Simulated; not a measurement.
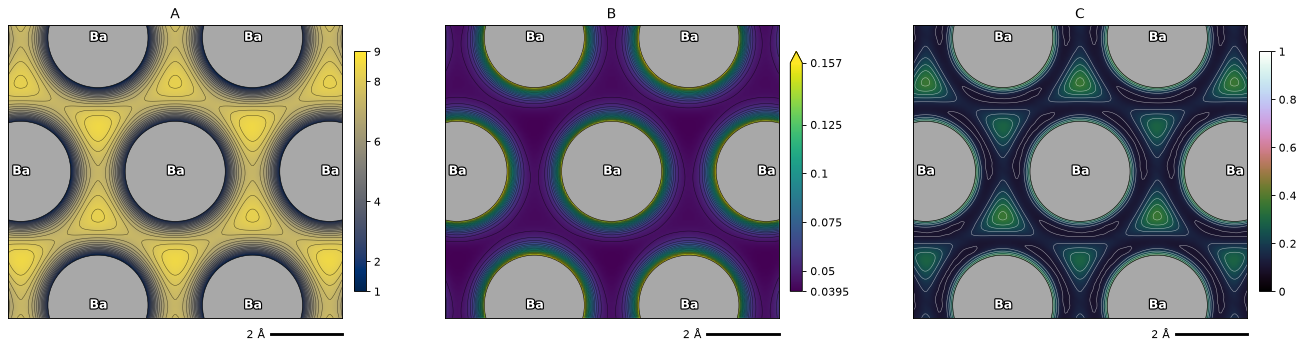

Ba: 3 fields on the (001) plane of the conventional cell, with unlabelled colour scales. Grey discs cover the atomic cores.

Space group P6₃/mmc.

All numbers below come from DFT PBEsol, scalar-relativistic, plane waves, PAW.

Question: The panels show electron localisation function, electrostatic potential energy of an electron and valence pseudo-density in some order. Assign them.

Answer: Panel A: electrostatic potential energy of an electron (low next to the atoms, rising into the space between them). Panel B: valence pseudo-density. Panel C: electron localisation function. From the grid: Ba–Ba (4.33 Å): the density is about 0.04 e/Å³ at the midpoint; the ELF is about 0.15 at the midpoint: no localised pair shows between them.

Time and hardware: the PBEsol cell relaxation behind this (2 atoms in its input) needed 16 s (wall time) on one thread of Arm Neoverse V2, with a peak memory of 0.42 GiB. The host was shared, and the program was a development build.
